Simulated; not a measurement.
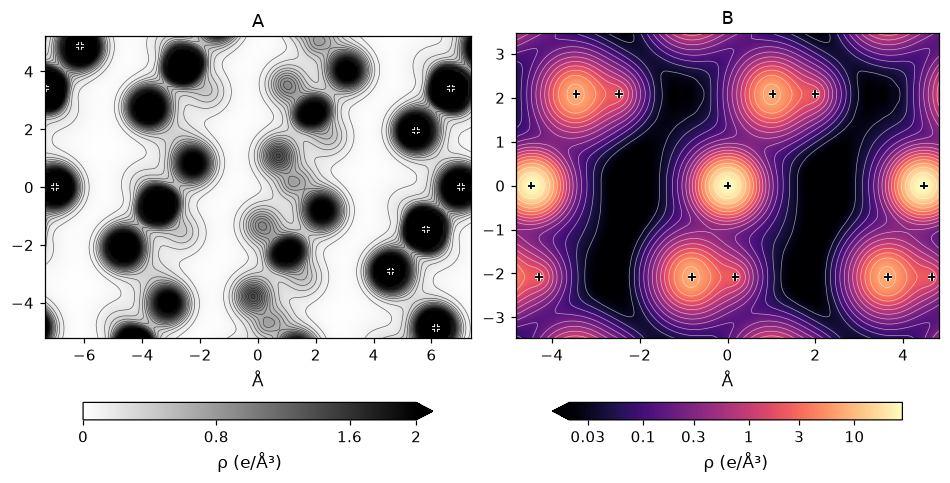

The valence electron density of 2 systems, each on a plane through atoms (crosses mark nuclei in the plane).

Theory: DFT PBE+U, scalar-relativistic, plane waves, PAW.

System 1: MnO₂, the (111) plane of the conventional cell. Space group R-3m; a structure from a database of computed crystals, not necessarily the ambient phase; computed without spin polarisation; Hubbard U of 3.9 eV on Mn d only.

```
CELL_PARAMETERS angstrom
2.85687 0.00000 0.00000
-1.42843 2.47412 0.00000
0.00000 0.00000 13.75179
ATOMIC_POSITIONS crystal
Mn 0.00000 0.00000 0.00000
Mn 0.66667 0.33333 0.33333
Mn 0.33333 0.66667 0.66667
O 0.00000 0.00000 0.26436
O 0.66667 0.33333 0.59770
O 0.33333 0.66667 0.93103
O 0.66667 0.33333 0.06897
O 0.33333 0.66667 0.40230
O 0.00000 0.00000 0.73564
```

System 2: MnH₂O₂, the (110) plane of the conventional cell. Space group P3m1; a structure from a database of computed crystals, not necessarily the ambient phase; Hubbard U of 4 eV on Mn d only; spin-polarised.

```cif
data_structure
_symmetry_space_group_name_H-M 'P 1'
_symmetry_Int_Tables_number 1
_cell_length_a 3.6068
_cell_length_b 3.6068
_cell_length_c 4.4675
_cell_angle_alpha 90.000
_cell_angle_beta 90.000
_cell_angle_gamma 120.000
_cell_volume 50.33
loop_
_atom_site_label
_atom_site_type_symbol
_atom_site_fract_x
_atom_site_fract_y
_atom_site_fract_z
_atom_site_occupancy
Mn1 Mn 0.33333 0.66667 0.97724 1
H1 H 0.00000 0.00000 0.01704 1
H2 H 0.66667 0.33333 0.42546 1
O1 O 0.00000 0.00000 0.79579 1
O2 O 0.66667 0.33333 0.20694 1
```

Which map belongs to which system?

Panel A is system 1, MnO₂: the plane holds Mn and O. Mn–O (1.90 Å): ρ at the midpoint is about 0.77 e/Å³. Panel B is system 2, MnH₂O₂: the plane holds Mn, H and O. O–H (0.98 Å): ρ is about 3.7 e/Å³ halfway.

Of two timed runs behind this (PBE+U single point; inputs of 3 to 5 atoms), the shorter took 18 s of wall time and the longer 46 s, on one thread of Arm Neoverse V1 or Arm Neoverse V2. Launch command: `dft run input.yaml --threads 1 --pin off --max-ram 2560MiB --backend cpu --events-out ev --progress --plain --runs-dir out`. The hosts were shared, and the program was a development build.
